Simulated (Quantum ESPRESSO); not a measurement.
Geometry relaxation of Ir

The run: geometry relaxation of Ir (P2₁/m, 2 atoms in the cell). Method and program: Kohn-Sham DFT of a periodic cell, PBEsol, GBRV 1.5 PBEsol, no spin polarisation (Quantum ESPRESSO 7.5).

The structure derives from a Materials Project entry.

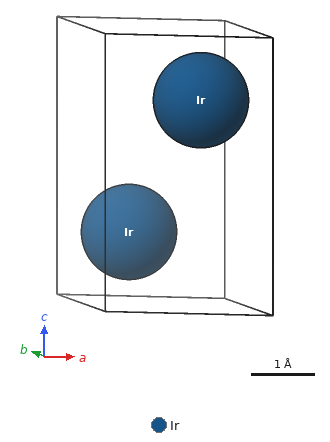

Figure 1. The structure as given in the input (spheres-only view of the cell of the calculation, seen slightly off an axis). An atom can appear more than once, as a periodic image.

### Key numbers

```tsv
quantity	value
outcome	converged
space group (tolerance 0.01 Å)	P2₁/m (11)
electrons treated	30
free energy	−4943.0637 eV
Fermi energy	23.812 eV
gap on the k-point mesh	none (metallic)
pressure	−12.35 GPa
final volume	29.25 Å³
largest force (length of the vector) at the end	0.009 eV/Å
final cell	a = 2.751 Å, b = 2.739 Å, c = 4.462 Å, α = 90.00°, β = 90.00°, γ = 119.57°
hardware	2 threads of Arm Neoverse V2, 24 GiB of memory available, shared host
wall time	52 s (CPU time 1.7 min)
peak memory	0.28 GiB
```

Notes on the run: negative rho. Spin–orbit coupling is left out, which matters for Ir. The cell is under a tension of 12.3 GPa at this level, so it is not at its volume of zero pressure.

### Input
```
&CONTROL
  calculation = 'relax'
  prefix = 'pwscf'
  outdir = './tmp'
  pseudo_dir = './pseudo'
  tprnfor = .true.
  tstress = .true.
  disk_io = 'low'
  nstep = 40
  forc_conv_thr = 0.0004
  etot_conv_thr = 1d-05
/
&SYSTEM
  ibrav = 0
  nat = 2
  ntyp = 1
  ecutwfc = 45
  ecutrho = 360
  nbnd = 22
  occupations = 'smearing'
  smearing = 'fd'
  degauss = 0.00367493
/
&ELECTRONS
  conv_thr = 4d-10
  electron_maxstep = 120
  mixing_beta = 0.5
/
&IONS
  ion_dynamics = 'bfgs'
/
ATOMIC_SPECIES
Ir   192.2170 ir_pbesol_v1.2.uspp.F.UPF
CELL_PARAMETERS bohr
   5.1993506861    0.0259967535    0.0000000000
  -2.5771614941    4.4897714007    0.0000000000
   0.0000000000    0.0000000000    8.4325059887
ATOMIC_POSITIONS bohr
Ir     0.0150092324    3.0018465184    2.1081264972
Ir     2.6071799597    1.5139216357    6.3243794915
K_POINTS automatic
11 11 6 0 0 0
```

Launched with:
```bash
OMP_NUM_THREADS=1 mpirun -n 2 pw.x -nk 2 -in pw.in > pw.out
```

### Output
```
This program is part of the open-source Quantum ESPRESSO suite
     for quantum simulation of materials; please cite
         "P. Giannozzi et al., J. Phys.:Condens. Matter 21 395502 (2009);
         "P. Giannozzi et al., J. Phys.:Condens. Matter 29 465901 (2017);
         "P. Giannozzi et al., J. Chem. Phys. 152 154105 (2020);
          URL
     in publications or presentations arising from this work. More details at

     Message from routine setup:
     using ibrav=0 with symmetry is DISCOURAGED, use correct ibrav instead

     K-points division:     npool     =       2
     Subspace diagonalization in iterative solution of the eigenvalue problem:
     a serial algorithm will be used

     G-vector sticks info
     --------------------
     sticks:   dense  smooth     PW     G-vecs:    dense   smooth      PW
     Sum         673     341    121                22783     8053    1649

     Using Slab Decomposition

     bravais-lattice index     =            0
     lattice parameter (alat)  =       5.1994  a.u.
     unit-cell volume          =     197.4125 (a.u.)^3
     number of atoms/cell      =            2
     number of atomic types    =            1
     number of electrons       =        30.00
     number of Kohn-Sham states=           22
     kinetic-energy cutoff     =      45.0000  Ry
     charge density cutoff     =     360.0000  Ry
     scf convergence threshold =      4.0E-10
     mixing beta               =       0.5000
     number of iterations used =            8  plain     mixing
     energy convergence thresh.=      1.0E-05
     force convergence thresh. =      4.0E-04
     Exchange-correlation= SLA  PW   PSX  PSC
                           (   1   4  10   8   0   0   0)
     nstep                     =           40

     celldm(1)=   5.199416  celldm(2)=   0.000000  celldm(3)=   0.000000
     celldm(4)=   0.000000  celldm(5)=   0.000000  celldm(6)=   0.000000

     crystal axes: (cart. coord. in units of alat)
               a(1) = (   0.999988   0.005000   0.000000 )
               a(2) = (  -0.495664   0.863515   0.000000 )
               a(3) = (   0.000000   0.000000   1.621818 )

     reciprocal axes: (cart. coord. in units 2 pi/alat)
               b(1) = (  0.997151  0.572372 -0.000000 )
               b(2) = ( -0.005774  1.154744  0.000000 )
               b(3) = (  0.000000 -0.000000  0.616592 )

     PseudoPot. # 1 for Ir read from file:
     ir_pbesol_v1.2.uspp.F.UPF
     Pseudo is Ultrasoft + core correction, Zval = 15.0
     Generated by new atomic code, or converted to UPF format
     Using radial grid of  983 points,  7 beta functions with:
                l(1) =   0
                l(2) =   0
                l(3) =   1
                l(4) =   1
                l(5) =   1
                l(6) =   2
                l(7) =   2
     Q(r) pseudized with  8 coefficients,  rinner =    1.400   1.400   1.400
                                                       1.400   1.400

     atomic species   valence    mass     pseudopotential
     Ir               15.00   192.21700     Ir( 1.00)

      4 Sym. Ops., with inversion, found ( 2 have fractional translation)

   Cartesian axes

     site n.     atom                  positions (alat units)
         1        Ir     tau(   1) = (   0.0028867   0.5773431   0.4054545  )
         2        Ir     tau(   2) = (   0.5014371   0.2911715   1.2163635  )

     number of k points=   244  Fermi-Dirac smearing, width (Ry)=  0.0037

     Number of k-points >= 100: set verbosity='high' to print them.

     Dense  grid:    22783 G-vectors     FFT dimensions: (  32,  32,  54)

     Smooth grid:     8053 G-vectors     FFT dimensions: (  24,  24,  40)

     Initial potential from superposition of free atoms

     starting charge      28.9999, renormalised to      30.0000

     negative rho (up, down):  7.467E-01 0.000E+00
     Starting wfcs are   24 randomized atomic wfcs

     Self-consistent Calculation

     iteration #  1     ecut=    45.00 Ry     beta= 0.50
     Davidson diagonalization with overlap
     ethr =  1.00E-02,  avg # of iterations =  4.3

     negative rho (up, down):  6.493E-01 0.000E+00

     total energy              =    -363.05838548 Ry
     estimated scf accuracy    <       1.41347887 Ry

     iteration #  2     ecut=    45.00 Ry     beta= 0.50
     Davidson diagonalization with overlap
     ethr =  4.71E-03,  avg # of iterations =  2.0

     negative rho (up, down):  6.347E-01 0.000E+00

     total energy              =    -363.30670287 Ry
     estimated scf accuracy    <       0.00984768 Ry

     iteration #  3     ecut=    45.00 Ry     beta= 0.50
     Davidson diagonalization with overlap
     ethr =  3.28E-05,  avg # of iterations =  7.8

     negative rho (up, down):  6.291E-01 0.000E+00

     total energy              =    -363.30829823 Ry
     estimated scf accuracy    <       0.00138636 Ry

     iteration #  4     ecut=    45.00 Ry     beta= 0.50
     Davidson diagonalization with overlap
     ethr =  4.62E-06,  avg # of iterations =  4.2

     negative rho (up, down):  6.283E-01 0.000E+00

     total energy              =    -363.30844694 Ry
     estimated scf accuracy    <       0.00010602 Ry

     iteration #  5     ecut=    45.00 Ry     beta= 0.50
     Davidson diagonalization with overlap
     ethr =  3.53E-07,  avg # of iterations =  4.5

     negative rho (up, down):  6.289E-01 0.000E+00

     total energy              =    -363.30847906 Ry
     estimated scf accuracy    <       0.00001405 Ry

     iteration #  6     ecut=    45.00 Ry     beta= 0.50
     Davidson diagonalization with overlap
     ethr =  4.68E-08,  avg # of iterations =  2.8

     negative rho (up, down):  6.289E-01 0.000E+00

     total energy              =    -363.30848118 Ry
     estimated scf accuracy    <       0.00000027 Ry

     iteration #  7     ecut=    45.00 Ry     beta= 0.50
     Davidson diagonalization with overlap
     ethr =  8.97E-10,  avg # of iterations =  2.3

     negative rho (up, down):  6.289E-01 0.000E+00

     total energy              =    -363.30848126 Ry
     estimated scf accuracy    <          7.0E-09 Ry

     iteration #  8     ecut=    45.00 Ry     beta= 0.50
     Davidson diagonalization with overlap
     ethr =  2.34E-11,  avg # of iterations =  2.1

     negative rho (up, down):  6.289E-01 0.000E+00

     End of self-consistent calculation

     Number of k-points >= 100: set verbosity='high' to print the bands.

     the Fermi energy is    23.8117 ev

!    total energy              =    -363.30848127 Ry
     estimated scf accuracy    <          4.9E-11 Ry
     smearing contrib. (-TS)   =      -0.00188368 Ry
     internal energy E=F+TS    =    -363.30659758 Ry

     The total energy is F=E-TS. E is the sum of the following terms:
     one-electron contribution =     -18.06776737 Ry
     hartree contribution      =      36.27866851 Ry
     xc contribution           =    -100.29761590 Ry
     ewald contribution        =    -281.21988282 Ry

     convergence has been achieved in   8 iterations

     negative rho (up, down):  6.289E-01 0.000E+00

     Forces acting on atoms (cartesian axes, Ry/au):

     atom    1 type  1   force =    -0.00044500    0.00000885    0.00000000
     atom    2 type  1   force =     0.00044500   -0.00000885    0.00000000

     Total force =     0.000629     Total SCF correction =     0.000006

     Computing stress (Cartesian axis) and pressure

     negative rho (up, down):  6.289E-01 0.000E+00
          total   stress  (Ry/bohr**3)                   (kbar)     P=     -123.45
  -0.00082681  -0.00012841   0.00000000         -121.63      -18.89        0.00
  -0.00012841  -0.00082356   0.00000000          -18.89     -121.15        0.00
   0.00000000   0.00000000  -0.00086712            0.00        0.00     -127.56

     BFGS Geometry Optimization
     Energy error            =      4.0E-07 Ry
     Gradient error          =      4.4E-04 Ry/Bohr

     number of scf cycles    =   1
     number of bfgs steps    =   0

     energy             new  =    -363.3084812672 Ry

     new trust radius        =       0.0004450855 bohr
     new conv_thr            =       0.0000000004 Ry

ATOMIC_POSITIONS (bohr)
Ir               0.0145642349        3.0018553718        2.1081264972
Ir               2.6076249572        1.5139127823        6.3243794915

     NEW-OLD atomic charge density approx. for the potential

     negative rho (up, down):  6.289E-01 0.000E+00

     Self-consistent Calculation

     iteration #  1     ecut=    45.00 Ry     beta= 0.50
     Davidson diagonalization with overlap
     ethr =  1.00E-06,  avg # of iterations =  2.0

     Threshold (ethr) on eigenvalues was too large:
     Diagonalizing with lowered threshold

     Davidson diagonalization with overlap
     ethr =  4.41E-10,  avg # of iterations =  3.4

     negative rho (up, down):  6.289E-01 0.000E+00

     total energy              =    -363.30848163 Ry
     estimated scf accuracy    <       0.00000008 Ry

     iteration #  2     ecut=    45.00 Ry     beta= 0.50
     Davidson diagonalization with overlap
     ethr =  2.57E-10,  avg # of iterations =  1.9

     negative rho (up, down):  6.289E-01 0.000E+00

     total energy              =    -363.30848163 Ry
     estimated scf accuracy    <          9.3E-09 Ry

     iteration #  3     ecut=    45.00 Ry     beta= 0.50
     Davidson diagonalization with overlap
     ethr =  3.11E-11,  avg # of iterations =  1.8

     negative rho (up, down):  6.289E-01 0.000E+00

     total energy              =    -363.30848163 Ry
     estimated scf accuracy    <          4.5E-10 Ry

     iteration #  4     ecut=    45.00 Ry     beta= 0.50
     Davidson diagonalization with overlap
     ethr =  1.51E-12,  avg # of iterations =  2.0

     negative rho (up, down):  6.289E-01 0.000E+00

     End of self-consistent calculation

     Number of k-points >= 100: set verbosity='high' to print the bands.

     the Fermi energy is    23.8117 ev

!    total energy              =    -363.30848163 Ry
     estimated scf accuracy    <          4.9E-12 Ry
     smearing contrib. (-TS)   =      -0.00188361 Ry
     internal energy E=F+TS    =    -363.30659802 Ry

     The total energy is F=E-TS. E is the sum of the following terms:
     one-electron contribution =     -18.06764614 Ry
     hartree contribution      =      36.27858890 Ry
     xc contribution           =    -100.29760522 Ry
     ewald contribution        =    -281.21993555 Ry

     convergence has been achieved in   4 iterations

     negative rho (up, down):  6.289E-01 0.000E+00

     Forces acting on atoms (cartesian axes, Ry/au):

     atom    1 type  1   force =    -0.00036420    0.00000502    0.00000000
     atom    2 type  1   force =     0.00036420   -0.00000502    0.00000000

     Total force =     0.000515     Total SCF correction =     0.000000

     Computing stress (Cartesian axis) and pressure

     negative rho (up, down):  6.289E-01 0.000E+00
          total   stress  (Ry/bohr**3)                   (kbar)     P=     -123.49
  -0.00082716  -0.00012819   0.00000000         -121.68      -18.86        0.00
  -0.00012819  -0.00082388   0.00000000          -18.86     -121.20        0.00
   0.00000000   0.00000000  -0.00086745            0.00        0.00     -127.61

     Energy error            =      3.6E-07 Ry
     Gradient error          =      3.6E-04 Ry/Bohr

     bfgs converged in   2 scf cycles and   1 bfgs steps
     (criteria: energy <  1.0E-05 Ry, force <  4.0E-04 Ry/Bohr)

     End of BFGS Geometry Optimization

     Final energy             =    -363.3084816284 Ry

     File ./tmp/pwscf.bfgs deleted, as requested
Begin final coordinates

ATOMIC_POSITIONS (bohr)
Ir               0.0145642349        3.0018553718        2.1081264972
Ir               2.6076249572        1.5139127823        6.3243794915
End final coordinates

=------------------------------------------------------------------------------=
   JOB DONE.
=------------------------------------------------------------------------------=
```

### Trajectory as extended XYZ (Å, eV, eV/Å), 2 frames, from step=0 to step=1
```
2
Lattice="2.7514 0.0138 0.0000 -1.3638 2.3759 0.0000 0.0000 0.0000 4.4623" Properties=species:S:1:pos:R:3:forces:R:3 step=0 energy=-4943.06370
Ir    0.0079    1.5885    1.1156   -0.0114   0.0002   0.0000
Ir    1.3797    0.8011    3.3467    0.0114  -0.0002   0.0000
2
Lattice="2.7514 0.0138 0.0000 -1.3638 2.3759 0.0000 0.0000 0.0000 4.4623" Properties=species:S:1:pos:R:3:forces:R:3 step=1 energy=-4943.06371
Ir    0.0077    1.5885    1.1156   -0.0094   0.0001   0.0000
Ir    1.3799    0.8011    3.3467    0.0094  -0.0001   0.0000
```

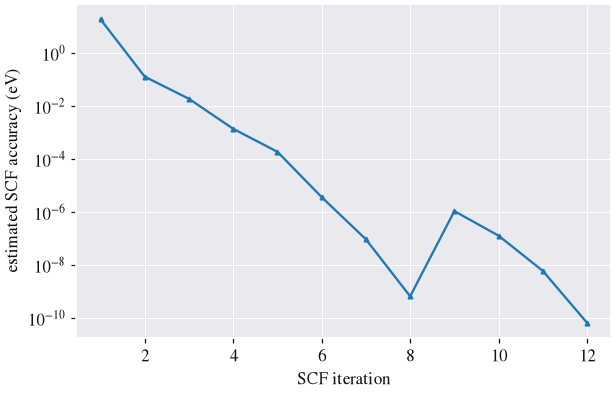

Figure 2. Convergence of the self-consistent field: estimated SCF accuracy against the iteration. The field takes 12 iterations in all.
